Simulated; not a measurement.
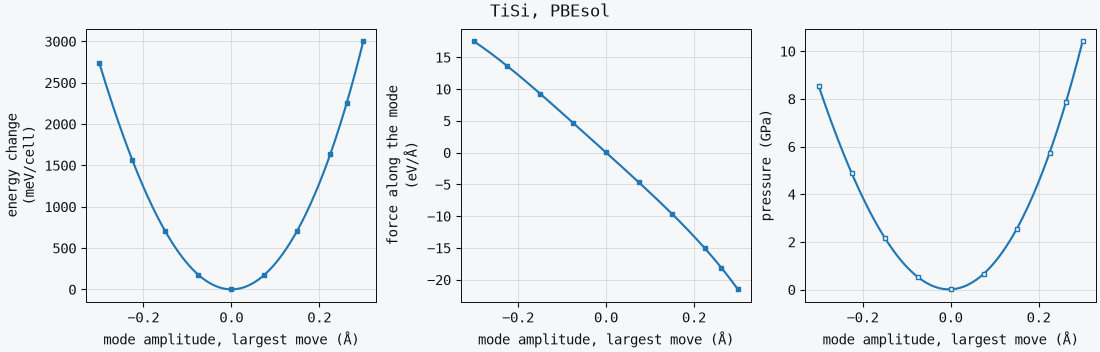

The plot gives the computed energy change, force along the mode and pressure against mode amplitude for TiSi, space group Pnma (No. 62).

Structure:
```yaml
crystal:
  lattice:
    - [6.45181, 0.00000, 0.00000]
    - [0.00000, 3.62244, 0.00000]
    - [0.00000, 0.00000, 4.96380]
  atoms:
    - { symbol: Ti, position: [0.67611, 0.25000, 0.37059] }
    - { symbol: Ti, position: [0.32389, 0.75000, 0.62941] }
    - { symbol: Ti, position: [0.82389, 0.75000, 0.87059] }
    - { symbol: Ti, position: [0.17611, 0.25000, 0.12941] }
    - { symbol: Si, position: [0.54412, 0.25000, 0.85363] }
    - { symbol: Si, position: [0.45588, 0.75000, 0.14637] }
    - { symbol: Si, position: [0.95588, 0.75000, 0.35363] }
    - { symbol: Si, position: [0.04412, 0.25000, 0.64637] }
```

Displacement pattern for amplitude 1 (x, y, z for each atom, in the order of the cell):
```json
{"atom": "Ti1", "x": "0.26", "y": "0.00", "z": "0.97"}
{"atom": "Ti2", "x": "-0.26", "y": "0.00", "z": "-0.97"}
{"atom": "Ti3", "x": "-0.26", "y": "0.00", "z": "0.97"}
{"atom": "Ti4", "x": "0.26", "y": "0.00", "z": "-0.97"}
{"atom": "Si5", "x": "-0.77", "y": "0.00", "z": "0.10"}
{"atom": "Si6", "x": "0.77", "y": "0.00", "z": "-0.10"}
{"atom": "Si7", "x": "0.77", "y": "0.00", "z": "0.10"}
{"atom": "Si8", "x": "-0.77", "y": "0.00", "z": "-0.10"}
```

How it was computed, with an electronic-structure code: a normal mode of the cell frozen into a crystal at growing amplitude, by plane-wave density functional theory with PAW datasets, free energies less that of the undisturbed cell, pressure positive in compression; scalar-relativistic. Level: PBEsol, no spin polarisation.

| setting | value |
| --- | --- |
| wave cutoff | 420 eV |
| k mesh | 6×12×8 |
| occupations | Gaussian |
| smearing width | 0.15 eV |
| k shift | (0, 0, 0) (mesh steps) |
| start | relaxed |

Does the undistorted structure sit at the bottom of the curve?

Yes: the energy rises on both sides of the starting structure, which is therefore a minimum along this path.

Read off the course of the force along the mode.

It falls from 17.5 eV/Å at mode amplitude −0.3000 Å to −21.5 eV/Å at 0.3000 Å, and changes sign near 0.000 Å.

The computed values:

| mode amplitude, largest move (Å) | energy change (meV/cell) | force along the mode (eV/Å) | pressure (GPa) |
| --- | --- | --- | --- |
| −0.3000 | 2733.8 | 17.5 | 8.5 |
| −0.2250 | 1562.8 | 13.6 | 4.9 |
| −0.1500 | 700.8 | 9.3 | 2.2 |
| −0.0750 | 176.5 | 4.7 | 0.5 |
| 0.0000 | 0.0 | 0.0 | 0.0 |
| 0.0750 | 175.0 | −4.7 | 0.7 |
| 0.1500 | 711.0 | −9.6 | 2.5 |
| 0.2250 | 1633.5 | −15.1 | 5.7 |
| 0.2625 | 2255.5 | −18.1 | 7.9 |
| 0.3000 | 2998.1 | −21.5 | 10.4 |

Run times: 10 of the runs behind this (PBEsol single point; inputs of 8 atoms) took 20 to 28 s of wall time each (median 20 s), on 2 threads of Intel Xeon Platinum 8259CL (Skylake/Cascade Lake). Launch command: `dft run input.yaml --threads 2 --pin off --max-ram 5120MiB --backend cpu --events-out ev --progress --plain --runs-dir out`. The hosts were shared, so the times are rough. The program was a development build.
